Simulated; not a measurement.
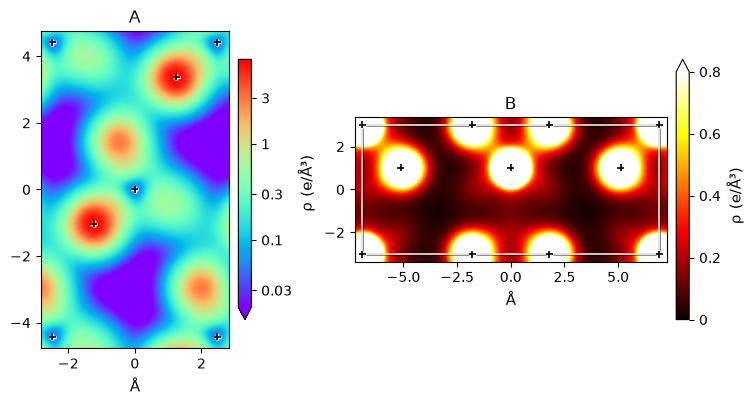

The valence charge density (pseudo) of 2 systems, each on a plane through atoms (crosses mark nuclei in the plane).

Computed with Kohn-Sham DFT of a periodic cell, LDA, built-in PAW.

System 1: Te2W, the (110) plane of the conventional cell. Space group P6₃/mmc; a cell that goes back to a database of computed crystals (as listed there, or changed since), not necessarily the ambient phase.

```cif
data_structure
_symmetry_space_group_name_H-M 'P 1'
_symmetry_Int_Tables_number 1
_cell_length_a 3.4756
_cell_length_b 3.4756
_cell_length_c 13.8372
_cell_angle_alpha 90.000
_cell_angle_beta 90.000
_cell_angle_gamma 120.000
_cell_volume 144.75
loop_
_atom_site_label
_atom_site_type_symbol
_atom_site_fract_x
_atom_site_fract_y
_atom_site_fract_z
_atom_site_occupancy
W1 W 0.66667 0.33333 0.75000 1
W2 W 0.33333 0.66667 0.25000 1
Te1 Te 0.33333 0.66667 0.61965 1
Te2 Te 0.66667 0.33333 0.38035 1
Te3 Te 0.66667 0.33333 0.11965 1
Te4 Te 0.33333 0.66667 0.88035 1
```

System 2: SiO2, the (011) plane of the conventional cell. Space group I-42d; a cell that goes back to a database of computed crystals (as listed there, or changed since), not necessarily the ambient phase.

```cif
data_structure
_symmetry_space_group_name_H-M 'P 1'
_symmetry_Int_Tables_number 1
_cell_length_a 4.9546
_cell_length_b 4.9546
_cell_length_c 7.3113
_cell_angle_alpha 90.000
_cell_angle_beta 90.000
_cell_angle_gamma 90.000
_cell_volume 179.48
loop_
_atom_site_label
_atom_site_type_symbol
_atom_site_fract_x
_atom_site_fract_y
_atom_site_fract_z
_atom_site_occupancy
Si1 Si 0.00000 0.50000 0.25000 1
Si2 Si 0.50000 0.00000 0.75000 1
Si3 Si 0.00000 0.00000 0.00000 1
Si4 Si 0.50000 0.50000 0.50000 1
O1 O 0.40321 0.25000 0.62500 1
O2 O 0.90321 0.75000 0.12500 1
O3 O 0.75000 0.40321 0.37500 1
O4 O 0.25000 0.90321 0.87500 1
O5 O 0.25000 0.59679 0.37500 1
O6 O 0.75000 0.09679 0.87500 1
O7 O 0.09679 0.25000 0.12500 1
O8 O 0.59679 0.75000 0.62500 1
```

**Which map belongs to which system?**

Panel A is system 2, SiO2: the plane holds Si and O. Si–O (1.61 Å): ρ is about 1.3 e/Å³ halfway. Panel B is system 1, Te2W: the plane holds W and Te. Te–W (2.70 Å): the density is about 0.49 e/Å³ at the midpoint.

Wall time of the runs with 6 atoms in the input: LDA band structure, 31 s; LDA cell relaxation, 68 s. They ran on one thread of Intel Xeon at 2.3 GHz. Launch command: `dft run input.yaml --threads 1 --pin off --max-ram 3584MiB --backend cpu --events-out ev --progress --plain --runs-dir out`. Each time covers all that its run computed. The hosts were shared with other jobs. The program was a development build.
